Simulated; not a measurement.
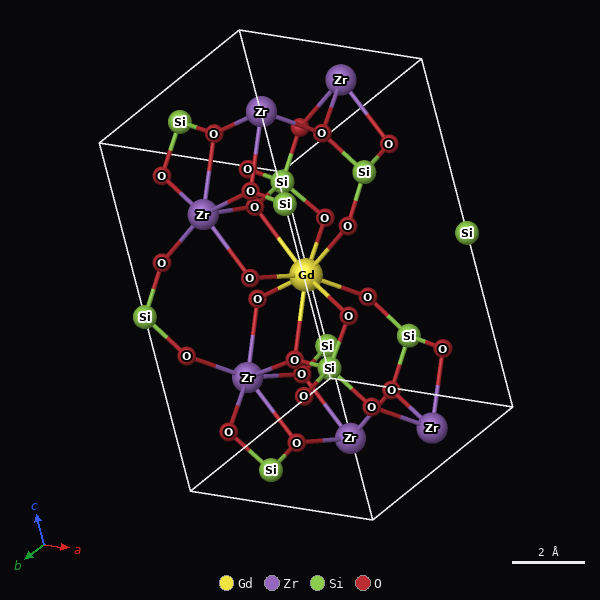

A ball-and-stick rendering, viewed from a general direction. The supercell is drawn as a box. The host is ZrSiO4, in a cell of 36 sites, and the cell carries a charge of -1.

What has been changed against the perfect crystal?

Answer. Gadolinium on a zirconium site (a substitutional impurity). It is bonded to eight O at about 2.2 to 2.4 Å. Some metal-metal contacts may not be counted.

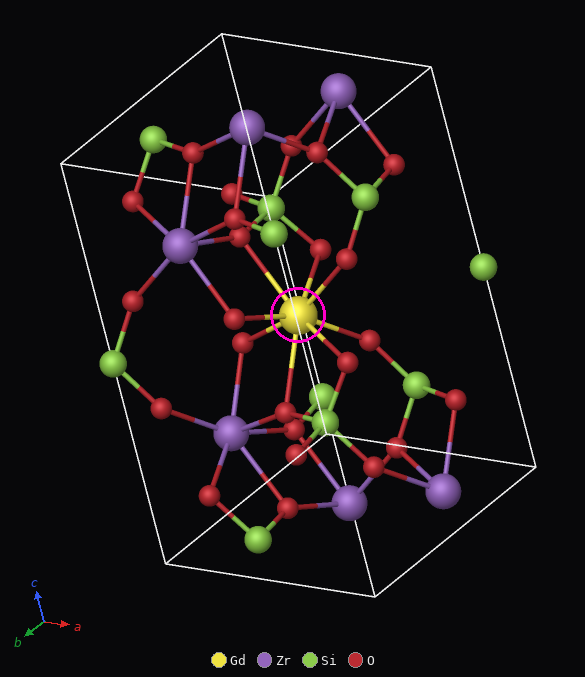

The same cell with a ring at the defect's site.

The atoms were relaxed in the host's cell with the program, DFT PBEsol, scalar-relativistic, plane waves, PAW.

The PBEsol relaxation behind this (36 atoms in its input) took 37 s on 8 threads of Arm Neoverse V1, with a peak memory of 2.2 GiB. The machine was shared with other jobs. The program was a development build.
